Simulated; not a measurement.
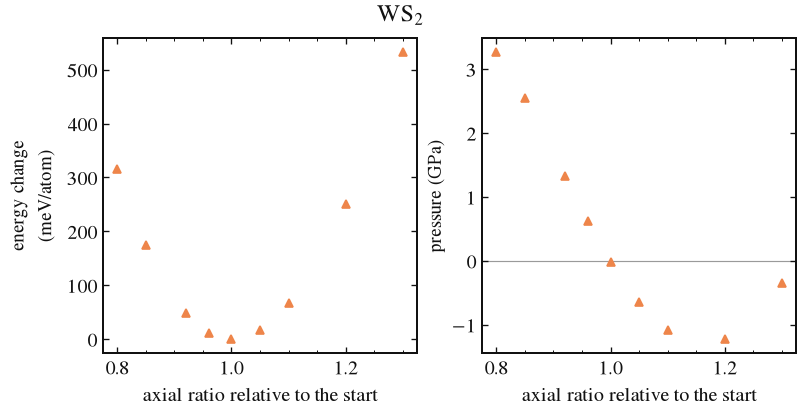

The figure shows the energy change and pressure against relative axial ratio for WS₂, space group R3m (No. 160).

Starting cell:
```yaml
crystal:
  lattice:
    - [1.56020, 0.90078, 5.84139]
    - [-1.56020, 0.90078, 5.84139]
    - [0.00000, -1.80156, 5.84139]
  atoms:
    - { symbol: W, position: [0.99936, 0.99936, 0.99936] }
    - { symbol: S, position: [0.75549, 0.75549, 0.75549] }
    - { symbol: S, position: [0.57645, 0.57645, 0.57645] }
```

Computed with an electronic-structure code: deformation of a crystal at fixed volume, lengths along the axis scaled against those across it, fractional coordinates fixed, by plane-wave density functional theory with PAW datasets, free energies less that of the undisturbed cell, pressure positive in compression; scalar-relativistic. Level: PBEsol with D3(BJ), no spin polarisation.

- wave cutoff: 420 eV
- k mesh: 12×12×12
- occupations: Gaussian
- smearing width: 0.05 eV
- k shift: (0, 0, 0) (mesh steps)
- start: relaxed
- path: axial
- axis direction: (0, 0, 1) (Cartesian unit vector)

> At which relative axial ratio is the energy change least?

The lowest computed point is at relative axial ratio 1.00 (0 meV/atom).

> How does the pressure vary with relative axial ratio?

It goes from 3.262 GPa at relative axial ratio 0.80 to −0.354 GPa at 1.30, not monotonically, with a low of −1.225 GPa at 1.20, and changes sign near 1.00.

Note: gap closes along the scan on a mesh chosen for the insulator; the atomic fractions, and in a volume scan the shape, are frozen while scaling, which makes layered, chain and framework solids too stiff.

Cost: 9 of the runs behind this (PBEsol+D3(BJ) single point; inputs of 3 atoms) needed 14 to 23 s of wall time each (median 15 s), on one thread of AMD EPYC 7R43 (Zen 3). Launch command: `dft run input.yaml --threads 1 --pin off --max-ram 2560MiB --backend cpu --events-out ev --progress --plain --runs-dir out`. The hosts were shared, so the times are rough. The program was a development build.
